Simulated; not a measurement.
# Calculations on NbAs

**1. Relaxation**

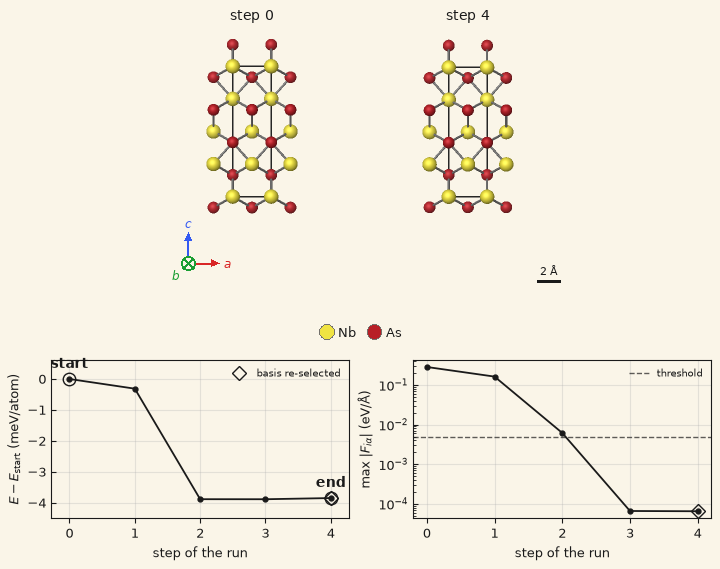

First and last geometry of a relaxation of a crystal of NbAs (set up in I4_1md), with the history of the run. Style: ball-and-stick. Shown: the conventional cell (2 times the calculation's cell), along the b axis. Lengths and directions refer to the drawn axes.

All numbers below come from DFT PBEsol, scalar-relativistic, plane waves, PAW. Settings: plane-wave cutoff 420 eV; k-point mesh 18 × 18 × 18; occupations gaussian; smearing width 0.1 eV; no spin polarisation; cell and atoms relaxed; force threshold 0.005 eV/Å; at most 80 steps.

Q: Read the history and describe the run.

A: It converged. The largest moves relative to the cell, 0.015 Å, are those of Nb and As atoms. By element the largest moves are As 0.015 Å, Nb 0.015 Å. The volume changes by −1.5 %, with a = b 3.452 → 3.439 Å (−0.4 %), c 11.680 → 11.593 Å (−0.7 %). Among the contacts that change: As–Nb 2.631 → 2.609 Å, As–Nb 2.596 → 2.603 Å. The space group stays I4_1md (No. 109). The energy falls by 3.8 meV per atom in 3 accepted moves (4 points after the start). Largest force component: 0.29 eV/Å at the start, under 0.0001 eV/Å at the end. Pressure: −2.37 GPa at the start and 0.00 GPa at the end. The SCF was repeated once at an unchanged geometry on a basis and grid sized afresh for the cell, which shifted the energy by less than 0.05 meV per atom at most.

**2. Relaxation**

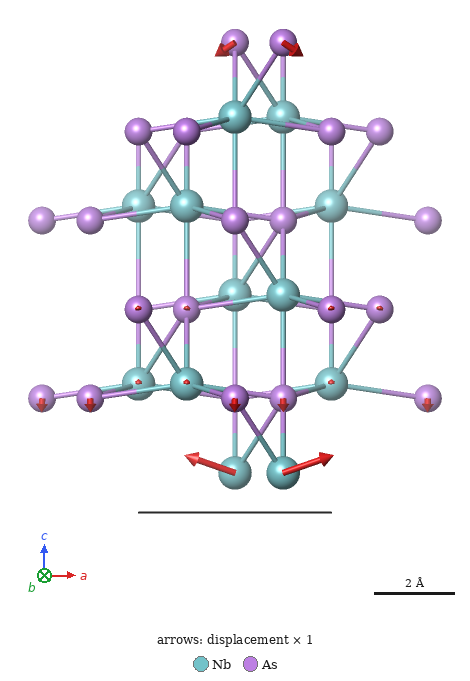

A relaxation of a slab of composition NbAs (cut from the I4_1md phase). The starting structure is drawn; red arrows show the displacements, at their true length.

A ball-and-stick model of the cell of the calculation, outlined in the plane, without the vacuum (origin shifted), seen along the b axis.

Case: (1 1 2) slab, atoms relaxed. The slab is the (1 1 2) face of NbAs.

Computed with an electronic-structure code, DFT PBEsol, scalar-relativistic, plane waves, PAW. Settings: plane-wave cutoff 420 eV; k-point mesh 7 × 6 × 1; occupations gaussian; smearing width 0.1 eV; no spin polarisation; dipole correction; atoms relaxed in a fixed cell; force threshold 0.02 eV/Å; at most 60 steps.

### What did the optimiser do to the structure, and how much energy did it gain?

The largest moves relative to the structure's centre, 1.40 Å, are those of Nb atoms. Largest moves by element: Nb 1.40 Å, As 0.67 Å. The cell doesn't change. Among the contacts that change: As–Nb 4.313 → 2.767 Å, Nb–Nb 3.439 → 2.588 Å, Nb–Nb 3.370 → 2.665 Å, As–As 3.370 → 2.751 Å. New near contacts form, among them: As–Nb (4.31 → 2.77 Å), Nb–Nb (3.37 → 2.67 Å), Nb–Nb (3.44 → 2.59 Å). Bond angles that change, for instance: Nb–As–Nb 135.0° → 176.1°, Nb–As–Nb 80.6° → 121.5°, Nb–As–Nb 82.5° → 56.6°. Over 11 accepted moves (12 points after the start) the energy falls by 2.444 eV per cell of the calculation. The largest force component goes from 1.8 to 0.012 eV/Å. 1 step only repeated the SCF at the same geometry.

**3. A change**

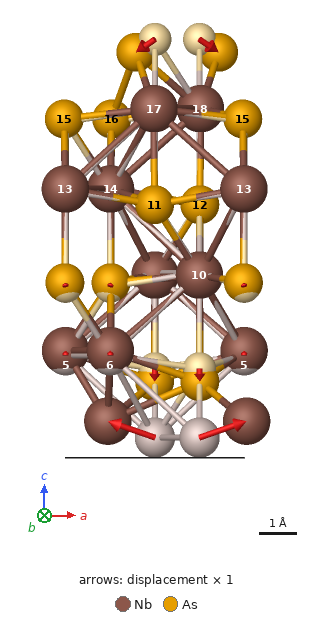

A (1 1 2) slab of NbAs as cut from the relaxed bulk, drawn pale, and a changed version of it, drawn solid. The red arrows show how the atoms are displaced, at true length. The picture is a ball-and-stick view of the cell of the calculation, outlined in the plane, without the vacuum, seen along the b axis.

The calculation used an electronic-structure code, DFT PBEsol, scalar-relativistic, plane waves, PAW. Set-up: plane-wave cutoff 420 eV; occupations gaussian; smearing width 0.1 eV; no spin polarisation. The k-mesh is chosen for each cell (7×6×15, 7×6×1).

> What was done to the structure, and with what result?

The atoms of the slab are relaxed at the bulk's in-plane cell. The surface energy (mean of the two faces) falls from 3.67 to 3.03 J/m². The top spacing, between the As2 and Nb2 planes, goes from 1.88 to 1.54 Å (−18.1 %), the bottom one (Nb2 to As2) from 1.88 to 1.08 Å (−42.7 %). The lattice vectors keep their values. The largest moves relative to the structure's centre, 1.40 Å, are those of Nb atoms. By element the largest moves are Nb 1.40 Å, As 0.67 Å. Some distances before and after: Nb–Nb 3.370 → 2.665 to 4.917 Å, As–Nb 4.313 → 2.767 Å, Nb–Nb 4.815 → 3.324 Å, Nb–Nb 3.439 → 2.588 to 4.376 Å. New contacts form: As–Nb (4.31 → 2.77 Å).

Wall-clock times, where recorded: PBEsol single point (2 runs, 4 to 20 atoms), 7.3 to 45 s each; PBEsol relaxation (20 atoms), 7.9 min. They ran on 4 threads of Intel Xeon 6975P-C (Granite Rapids). Launch command: `dft run input.yaml --threads 4 --pin off --max-ram 10240MiB --backend cpu --events-out ev --progress --plain --runs-dir out`. Each time covers all that its run computed. The hosts were shared, and the program was a development build.
